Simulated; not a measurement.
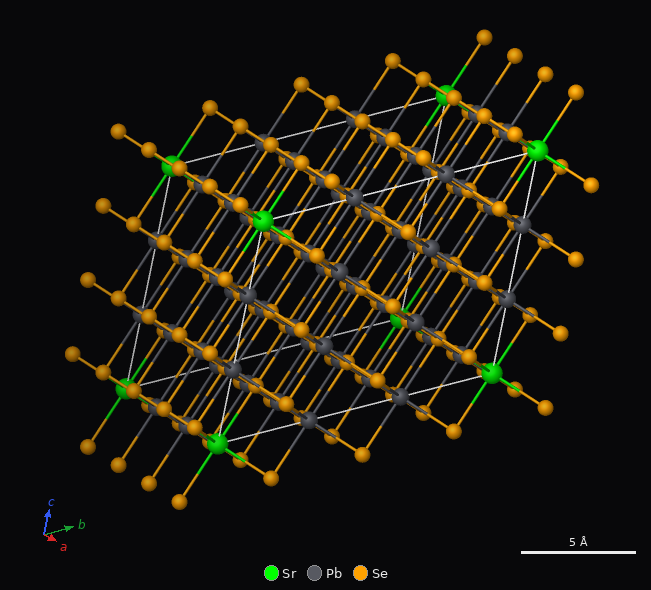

Drawn in the ball-and-stick manner and seen slightly off an axis. Atoms at the boundary of the simulation cell (the box) are drawn once for each face, edge or corner they touch. Some atoms of the next cells are drawn as well.

The box has a = 12.99 Å, b = 12.99 Å, c = 12.99 Å, α = 60.00°, β = 60.00°, γ = 60.00°.

The composition is SrPb26Se27.

Q: Lattice type?

A: Face-centred cubic.

Q: To which atoms is each Sr bonded?

A: Each Sr has six Se in an octahedral arrangement at about 3.1 Å.

Q: How many neighbours does Pb have, and of what kind?

A: Each Pb has six Se in an octahedral arrangement at about 3.1 Å.

Q: Does the bonding give isolated units, chains, sheets or a framework?

A: The bonds build a three-dimensional framework.

The cell started as a measured structure from the Crystallography Open Database, repeated into a supercell with a point defect put in. The atoms were relaxed in a fixed cell with DFT, PBE, plane-wave PAW, scalar-relativistic.

The run behind this (54 atoms in its input) took 3.6 min on 4 threads of Arm Neoverse V1, with a peak memory of 7.6 GiB. Command: `dft run input.yaml --threads 4 --pin off --max-ram 10240MiB --backend cpu --events-out ev --progress --plain --runs-dir out`. The host was shared with other jobs. The program was a development build.
